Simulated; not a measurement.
# Calculations on Ga15FeP16

## 1. Relaxation

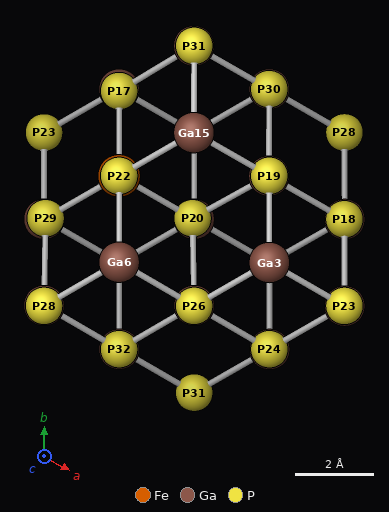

Starting structure of a defect cell of composition Ga₁₅FeP₁₆. The picture is a ball-and-stick view of the atoms within 5.8 Å of the atom that moves most (axes of the cell of the calculation), seen along the c axis.

Case: Fe on a Ga site (a), charge +0, atoms relaxed at the host's cell, started again with a moment of 1 muB.

Level of theory: DFT PBE, scalar-relativistic, plane waves, PAW.

The input:
```yaml
crystal:
  lattice:
    - [-5.5051169764, 5.5051169764, -5.5051169764]
    - [5.5051169764, -5.5051169764, -5.5051169764]
    - [-5.5051169764, -5.5051169764, 5.5051169764]
  atoms:
    - { symbol: Fe, position: [0.0, 0.25, 0.75], spin: 1.0 }
    - { symbol: Ga, position: [0.7509952636, 0.25, 0.9998775973] }
    - { symbol: Ga, position: [0.5, 0.25, 0.25] }
    - { symbol: Ga, position: [0.2498775973, 0.0009952636, 0.75] }
    - { symbol: Ga, position: [0.2498775973, 0.25, 0.5009952636] }
    - { symbol: Ga, position: [1.0, 1.0009952636, 0.9998775973] }
    - { symbol: Ga, position: [0.7501224027, 0.0001224027, 0.2511176663] }
    - { symbol: Ga, position: [0.5, 0.75, 0.75] }
    - { symbol: Ga, position: [0.5011176663, 0.0001224027, 0.5001224027] }
    - { symbol: Ga, position: [0.2490047364, 0.7488823337, 0.9990047364] }
    - { symbol: Ga, position: [0.0, 0.75, 0.25] }
    - { symbol: Ga, position: [0.7509952636, 0.4998775973, 0.75] }
    - { symbol: Ga, position: [0.7501224027, 0.7511176663, 0.5001224027] }
    - { symbol: Ga, position: [0.4988823337, 0.4990047364, 0.9990047364] }
    - { symbol: Ga, position: [0.2490047364, 0.4990047364, 0.2488823337] }
    - { symbol: Ga, position: [0.0, 0.4998775973, 0.5009952636] }
    - { symbol: P, position: [0.0, 0.4946517747, 0.75] }
    - { symbol: P, position: [0.7499887901, 0.499828237, -0.000171763] }
    - { symbol: P, position: [0.4998394469, 0.5000112099, 0.2498394469] }
    - { symbol: P, position: [0.2446517747, 0.25, 0.75] }
    - { symbol: P, position: [0.249828237, 0.499828237, 0.4999887901] }
    - { symbol: P, position: [0.0, 0.25, -0.0053482253] }
    - { symbol: P, position: [0.750171763, 0.25, 0.2501605531] }
    - { symbol: P, position: [0.5001605531, 0.000171763, 0.75] }
    - { symbol: P, position: [0.5001605531, 0.25, 0.500171763] }
    - { symbol: P, position: [0.249828237, -1.12099e-05, -0.000171763] }
    - { symbol: P, position: [0.0, 0.000171763, 0.2501605531] }
    - { symbol: P, position: [0.750171763, 0.7501605531, 0.75] }
    - { symbol: P, position: [0.7553482253, 0.0053482253, 0.5053482253] }
    - { symbol: P, position: [0.4998394469, 0.7498394469, 1.12099e-05] }
    - { symbol: P, position: [0.2500112099, 0.7498394469, 0.2498394469] }
    - { symbol: P, position: [0.0, 0.7501605531, 0.500171763] }
  host:
    lattice:
      - [0.0, 2.7525584882, 2.7525584882]
      - [2.7525584882, 0.0, 2.7525584882]
      - [2.7525584882, 2.7525584882, 0.0]
    atoms:
      - { symbol: Ga, position: [0.0, 0.0, 0.0] }
      - { symbol: P, position: [0.25, 0.25, 0.25] }
basis:
  ecutwfc: 420
  xc_grid: 2
kpoints:
  mp_grid: { grid: [2, 2, 2], shift: [0.5, 0.5, 0.5] }
hamiltonian:
  xc: pbe
scf:
  occupations: { method: gaussian, width: 0.01 }
output:
  forces: true
  stress: false
  eigenvalues: true
  populations: true
  charged_corrections:
    defect_position: [0.0, 0.25, 0.75]
    epsilon: [[12.8535, 0.0, 0.0], [0.0, 12.8535, 0.0], [0.0, 0.0, 12.8535]]
  write_density: true
  write_potential: true
  elf: true
  volumetric_format: npy
magnetization:
  spin_polarized: true
relax:
  adjacent_minimum: "off"
  f_tol: 0.025
  max_steps: 45
```

Command:
```bash
dft run input.yaml --threads 4 --pin off --max-ram 10240MiB --backend cpu --events-out ev --progress --plain --runs-dir out
```

Where does the relaxation end?

The energy falls by 0.228 eV per cell of the calculation in 3 geometry steps. The largest force component goes from 0.53 to 0.0058 eV/Å. The largest moves, 0.11 Å, are those of P17, P20, P22 and P29. P20 goes along −a. Largest moves by element: P 0.11 Å, Ga 0.03 Å. Fe stays in place. The cell doesn't change. Some distances before and after: Fe1–P17 2.333 → 2.220 Å, Ga10–P17 2.391 → 2.416 Å, Ga10–P26 2.389 → 2.401 Å, Ga11–P18 2.385 → 2.395 Å. Bond angles that change, for instance: Ga7–P29–Ga9 108.3° → 106.2°, P21–Ga15–P22 110.8° → 112.8°.

Step by step:

```csv
step,"E − E(0), meV/atom","largest force component, eV/Å"
0,0.00,0.5298
1,-5.41,0.2877
2,-7.06,0.0514
3,-7.12,0.0058
```

The end point in the same view:

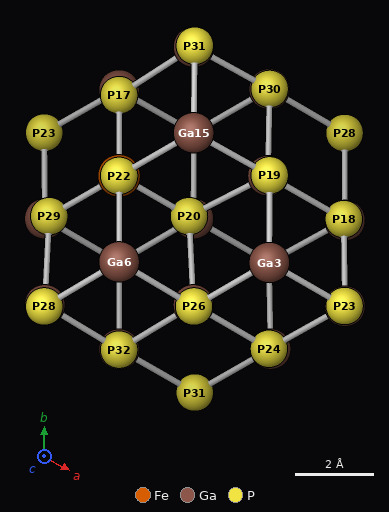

## 2. Relaxation

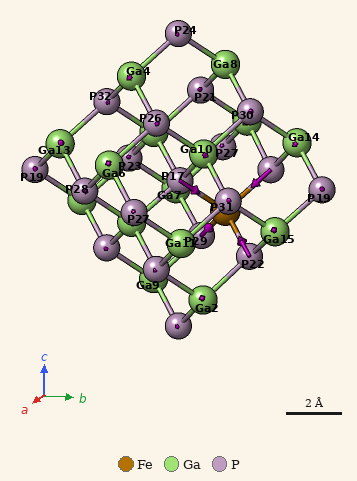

This is a relaxation of a defect cell of composition Ga$_{15}$FeP$_{16}$ (cell charge +1). The starting structure is drawn; purple arrows show the displacements, 10 times their true length.

A ball-and-stick model of the atoms within 5.8 Å of the atom that moves most (axes of the conventional cell (2 times the calculation's cell)), seen slightly off an axis. Lengths and directions refer to the drawn axes.

Case: Fe on a Ga site (a), charge +1, atoms relaxed at the host's cell, started again with a moment of 2 muB.

Theory: DFT PBE, scalar-relativistic, plane waves, PAW.

Input file:
```yaml
crystal:
  lattice:
    - [-5.5051169764, 5.5051169764, -5.5051169764]
    - [5.5051169764, -5.5051169764, -5.5051169764]
    - [-5.5051169764, -5.5051169764, 5.5051169764]
  atoms:
    - { symbol: Fe, position: [0.0, 0.25, 0.75], spin: 2.0 }
    - { symbol: Ga, position: [0.7491245918, 0.25, 0.9984170802] }
    - { symbol: Ga, position: [0.5, 0.25, 0.25] }
    - { symbol: Ga, position: [0.2484170802, -0.0008754082, 0.75] }
    - { symbol: Ga, position: [0.2484170802, 0.25, 0.4991245918] }
    - { symbol: Ga, position: [1.0, 0.9991245918, 0.9984170802] }
    - { symbol: Ga, position: [0.7515829198, 0.0015829198, 0.2507075116] }
    - { symbol: Ga, position: [0.5, 0.75, 0.75] }
    - { symbol: Ga, position: [0.5007075116, 0.0015829198, 0.5015829198] }
    - { symbol: Ga, position: [0.2508754082, 0.7492924884, 1.0008754082] }
    - { symbol: Ga, position: [0.0, 0.75, 0.25] }
    - { symbol: Ga, position: [0.7491245918, 0.4984170802, 0.75] }
    - { symbol: Ga, position: [0.7515829198, 0.7507075116, 0.5015829198] }
    - { symbol: Ga, position: [0.4992924884, 0.5008754082, 1.0008754082] }
    - { symbol: Ga, position: [0.2508754082, 0.5008754082, 0.2492924884] }
    - { symbol: Ga, position: [0.0, 0.4984170802, 0.4991245918] }
    - { symbol: P, position: [0.0, 0.4918139737, 0.75] }
    - { symbol: P, position: [0.7494852875, 0.4997975519, -0.0002024481] }
    - { symbol: P, position: [0.5003122644, 0.5005147125, 0.2503122644] }
    - { symbol: P, position: [0.2418139737, 0.25, 0.75] }
    - { symbol: P, position: [0.2497975519, 0.4997975519, 0.4994852875] }
    - { symbol: P, position: [0.0, 0.25, -0.0081860263] }
    - { symbol: P, position: [0.7502024481, 0.25, 0.2496877356] }
    - { symbol: P, position: [0.4996877356, 0.0002024481, 0.75] }
    - { symbol: P, position: [0.4996877356, 0.25, 0.5002024481] }
    - { symbol: P, position: [0.2497975519, -0.0005147125, -0.0002024481] }
    - { symbol: P, position: [0.0, 0.0002024481, 0.2496877356] }
    - { symbol: P, position: [0.7502024481, 0.7496877356, 0.75] }
    - { symbol: P, position: [0.7581860263, 0.0081860263, 0.5081860263] }
    - { symbol: P, position: [0.5003122644, 0.7503122644, 0.0005147125] }
    - { symbol: P, position: [0.2505147125, 0.7503122644, 0.2503122644] }
    - { symbol: P, position: [0.0, 0.7496877356, 0.5002024481] }
  host:
    lattice:
      - [0.0, 2.7525584882, 2.7525584882]
      - [2.7525584882, 0.0, 2.7525584882]
      - [2.7525584882, 2.7525584882, 0.0]
    atoms:
      - { symbol: Ga, position: [0.0, 0.0, 0.0] }
      - { symbol: P, position: [0.25, 0.25, 0.25] }
total_charge: 1
basis:
  ecutwfc: 420
  xc_grid: 2
kpoints:
  mp_grid: { grid: [2, 2, 2], shift: [0.5, 0.5, 0.5] }
hamiltonian:
  xc: pbe
scf:
  occupations: { method: gaussian, width: 0.01 }
output:
  forces: true
  stress: false
  eigenvalues: true
  populations: true
  charged_corrections:
    defect_position: [0.0, 0.25, 0.75]
    epsilon: [[12.8535, 0.0, 0.0], [0.0, 12.8535, 0.0], [0.0, 0.0, 12.8535]]
  write_density: true
  write_potential: true
  elf: true
  volumetric_format: npy
magnetization:
  spin_polarized: true
relax:
  adjacent_minimum: "off"
  f_tol: 0.025
  max_steps: 45
```

Command:
```bash
dft run input.yaml --threads 4 --pin off --max-ram 10240MiB --backend cpu --events-out ev --progress --plain --runs-dir out
```

Atoms of which element are displaced furthest, and by how much?

Answer. Phosphorus: up to 0.10 Å, against 0.03 Å for gallium.

What did the optimiser do to the structure, and how much energy did it gain?

Answer. After 3 accepted moves (4 points after the start) the energy has fallen by 0.366 eV per cell of the calculation. Largest force component: 0.36 eV/Å at the start, 0.0073 eV/Å at the end. The line search rejected the trial step at point 3 of the run, counted from 0. The largest moves, 0.10 Å, are those of P17, P20, P22 and P29. P17 goes along [−1 1 −1]. Largest moves by element: P 0.10 Å, Ga 0.03 Å. Fe stays in place. The cell doesn't change. Some distances before and after: Fe1–P17 2.306 → 2.201 Å, Ga10–P17 2.414 → 2.442 Å, Ga10–P26 2.392 → 2.402 Å, Ga10–P30 2.376 → 2.372 Å. The program noted that the starting moments weren't kept.

Limits of the set-up: the cell is charged, on a uniform background, and energies carry no finite-size correction.

## 3. Defect

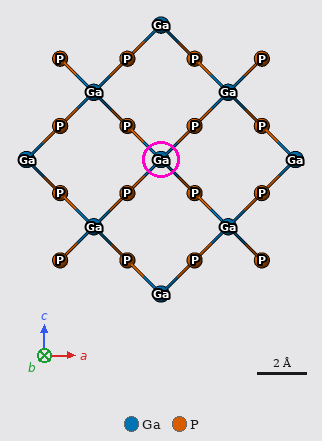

Perfect GaP. A ball-and-stick model of the atoms within 6.0 Å of one point, in a slice 3.4 Å thick across the line of sight, seen along the b axis.

Theory: DFT PBE, scalar-relativistic, plane waves, PAW. (plane-wave cutoff 420 eV; k-point mesh 2 × 2 × 2; occupations gaussian; smearing width 0.01 eV; mesh shifted by (0.5, 0.5, 0.5); collinear spin) The cell is small and the k-mesh coarse, so the numbers are rough. The axes drawn are those of the host's conventional cell.

A gallium atom is replaced by iron at the ringed place, in charge state 0. The supercell has 32 sites, and the atoms are relaxed at the host's cell.

> Predict the relaxed surroundings of the defect.

In the host the Ga atom has 4 P at 2.38 Å; the Fe atom ends with 4 P at 2.33 Å. Of the host's atoms, a phosphorus atom moves furthest from its site, by 0.05 Å. The cell's net moment is 5.00 μB. Relaxing the atoms from the host's sites lowers the energy by 0.04 eV. At a tolerance of 0.02 Å the relaxed supercell has space group I-43m.

The relaxed defect, seen from the same direction:

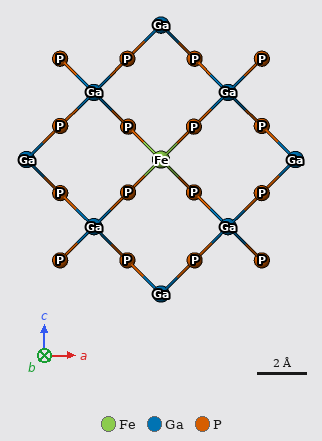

Wall-clock times with 32 atoms in the input, where recorded: PBE single point, 14 s on 4 threads of Arm Neoverse V1; PBE relaxation (3 runs), 2.3 to 4 min each on 4 threads of Intel Xeon Platinum 8259CL (Skylake/Cascade Lake). Each time covers all that its run computed. The machines were shared with other jobs. The program was a development build.
